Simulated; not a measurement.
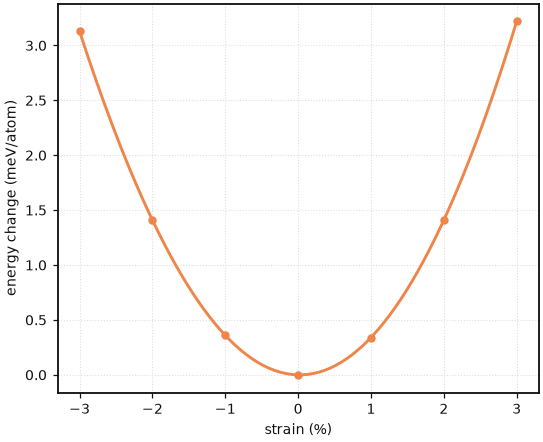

Plotted: energy change against strain.

Calculation: energy, stress and cell of a relaxed crystal along a series of strains, atoms and what the cell freedom names relaxed within the symmetry; stress is positive in compression; plane waves with PAW datasets, Γ-centred k mesh; energies extrapolated to zero smearing. Level: PBE, no spin polarisation.

> For which of these solids was it computed?
A. Cu₂O, Pn-3m (No. 224), 13.2 Å³/atom, strain kind uniaxial a
B. ZnS, F-43m (No. 216), 20.1 Å³/atom, strain kind uniaxial c
C. Pt, Fm-3m (No. 225), 15.6 Å³/atom, strain kind isotropic
D. TiAl₃, Pm-3m (No. 221), 15.8 Å³/atom, strain kind clamped c

B, ZnS: energy change from 0.00 meV/atom to 3.22 meV/atom. The others give: Cu₂O, energy change from 0.00 meV/atom to 1.06 meV/atom; Pt, energy change from 0 meV/atom to 111 meV/atom; TiAl₃, energy change from 0.00 meV/atom to 37.10 meV/atom.

For Cu₂O, limits of the calculation: a crossing between the sampled k points may be missed.

Wall-clock times: PBE single point (16 runs, 2 to 6 atoms), 3.5 to 12 s each; PBE cell relaxation (12 runs, 4 to 6 atoms), 27 to 89 s each. They ran on one thread of various AMD EPYC, Arm Neoverse and Intel Xeon processors. This isn't a like-for-like benchmark. The hosts were shared with other jobs. The program was a development build.
